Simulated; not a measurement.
The coordinates of a crystal:

```cif
data_structure
_symmetry_space_group_name_H-M 'P 1'
_symmetry_Int_Tables_number 1
_cell_length_a 6.3144
_cell_length_b 6.3144
_cell_length_c 28.1846
_cell_angle_alpha 90.000
_cell_angle_beta 90.000
_cell_angle_gamma 120.000
_cell_volume 973.21
loop_
_atom_site_label
_atom_site_type_symbol
_atom_site_fract_x
_atom_site_fract_y
_atom_site_fract_z
_atom_site_occupancy
S1 S 0.66667 0.33333 0.29627 1
S2 S 0.66667 0.83333 0.29627 1
S3 S 0.16667 0.33333 0.29627 1
S4 S 0.16667 0.83333 0.29627 1
W1 W 0.33333 0.16667 0.35209 1
W2 W 0.33333 0.66667 0.35209 1
W3 W 0.83333 0.16667 0.35209 1
W4 W 0.83333 0.66667 0.35209 1
S5 S 0.66667 0.33333 0.40786 1
S6 S 0.66667 0.83333 0.40786 1
S7 S 0.16667 0.33333 0.40786 1
S8 S 0.16667 0.83333 0.40786 1
S9 S 0.00000 0.50000 0.51007 1
S10 S 0.00042 0.00021 0.50981 1
S11 S 0.49979 0.49958 0.50981 1
S12 S 0.49979 0.00021 0.50981 1
W5 W 0.66637 0.33318 0.56571 1
W6 W 0.66667 0.83333 0.56541 1
W7 W 0.16682 0.33318 0.56571 1
W8 W 0.16682 0.83363 0.56571 1
S13 S 0.00000 0.50000 0.62197 1
S14 S 0.00168 0.00084 0.62129 1
S15 S 0.49916 0.49832 0.62129 1
S16 S 0.49916 0.00084 0.62129 1
Cl1 Cl 0.33333 0.16667 0.70373 1
```

Characterise the structure given above.

Formula: W8S16Cl. One cell contains 8 W, 16 S, 1 Cl, 25 atoms in all. Around each S lie three W in a trigonal pyramidal arrangement at 2.40 to 2.42 Å. Around each W lie six S in a trigonal prismatic arrangement at 2.40 to 2.42 Å. Some metal-metal contacts may not be counted. The contacts within bonding distance build WS2 layers parallel to (001); Cl atoms get no bond from the drawing's distance rule.

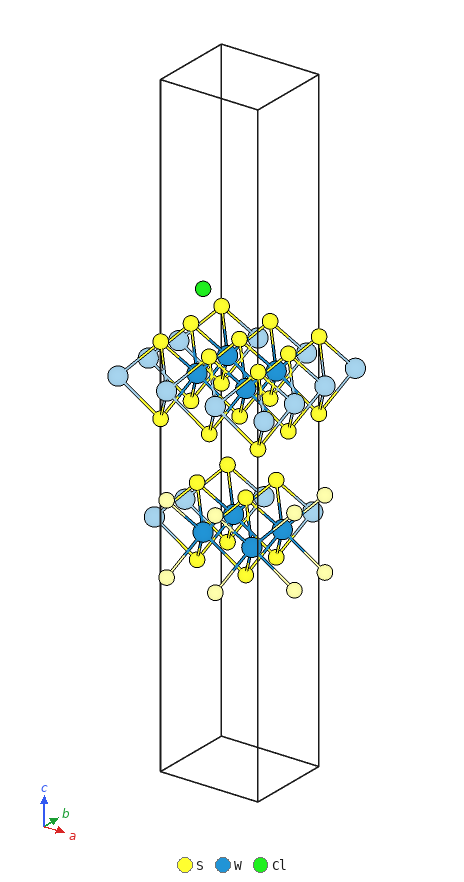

The image is a ball-and-stick drawing of a crystal, viewed slightly off an axis. The edges of the simulation cell are marked. Periodic images bonded to atoms of the box are shown as well, in fainter colours.

The structure comes from a structure based on an entry of the Crystallography Open Database, from which, or from its relaxed cell, a slab was cut and an adsorbate added. The atoms were relaxed in a fixed cell with the program, DFT PBE+D3(BJ), scalar-relativistic, plane waves, PAW, but for twelve held in place.

The PBE+D3(BJ) relaxation behind this (25 atoms in its input) took 14 min of wall time on 4 threads of Intel Xeon Platinum 8175M (Skylake/Cascade Lake), with a peak memory of 3.5 GiB. Launch command: `dft run input.yaml --threads 4 --pin off --max-ram 10240MiB --backend cpu --events-out ev --progress --plain --runs-dir out`. The host was shared, and the program was a development build.
